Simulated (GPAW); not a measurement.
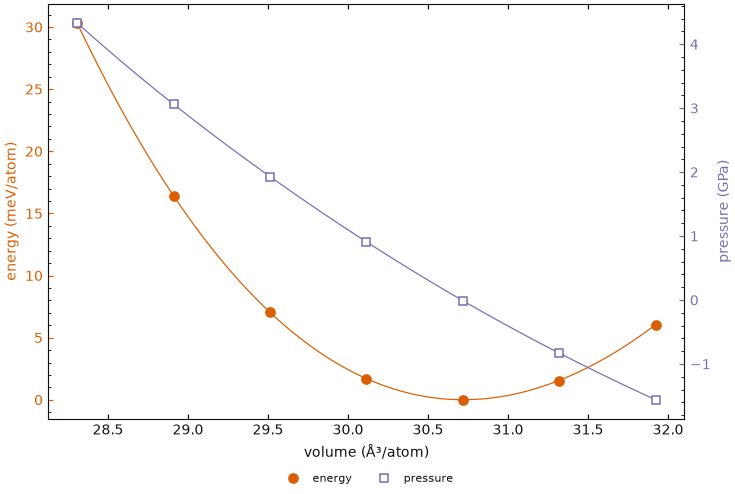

Plotted: energy and pressure against volume for TlBiSe₂, space group R-3m (No. 166).

Cell as given: a = 7.978 Å, b = 7.978 Å, c = 7.978 Å, α = 31.14°, β = 31.14°, γ = 31.14°; 4 atoms.

Calculation (GPAW 26.7.0): PAW DFT in plane waves, on a grid or in atomic orbitals, no spin polarisation; energies at scaled volumes of the given cell, shape and fractions fixed, counted from the fit's minimum, third-order Birch-Murnaghan fit. Level: PBE.

k mesh 7×7×7; occupations Fermi–Dirac; smearing width 0.05 eV; potentials GPAW PAW data sets (gpaw data 1.2.1); wave cutoff 600 eV; program settings basis pw.

Tabulate the plotted points.

```json
{"volume (Å³/atom)": "28.31", "energy (meV/atom)": "30.32", "pressure (GPa)": "4.33"}
{"volume (Å³/atom)": "28.91", "energy (meV/atom)": "16.42", "pressure (GPa)": "3.06"}
{"volume (Å³/atom)": "29.51", "energy (meV/atom)": "7.03", "pressure (GPa)": "1.93"}
{"volume (Å³/atom)": "30.12", "energy (meV/atom)": "1.71", "pressure (GPa)": "0.91"}
{"volume (Å³/atom)": "30.72", "energy (meV/atom)": "0.00", "pressure (GPa)": "-0.01"}
{"volume (Å³/atom)": "31.32", "energy (meV/atom)": "1.55", "pressure (GPa)": "-0.83"}
{"volume (Å³/atom)": "31.92", "energy (meV/atom)": "6.03", "pressure (GPa)": "-1.56"}
```

Keep in mind: spin-orbit coupling left out, heavy elements; shape and atomic fractions are frozen while scaling, which makes layered, chain and framework solids too stiff.

Run time: the PBE equation of state behind this (4 atoms in its input) took 38 min on one thread of Arm Neoverse V1. The host was shared with other jobs.
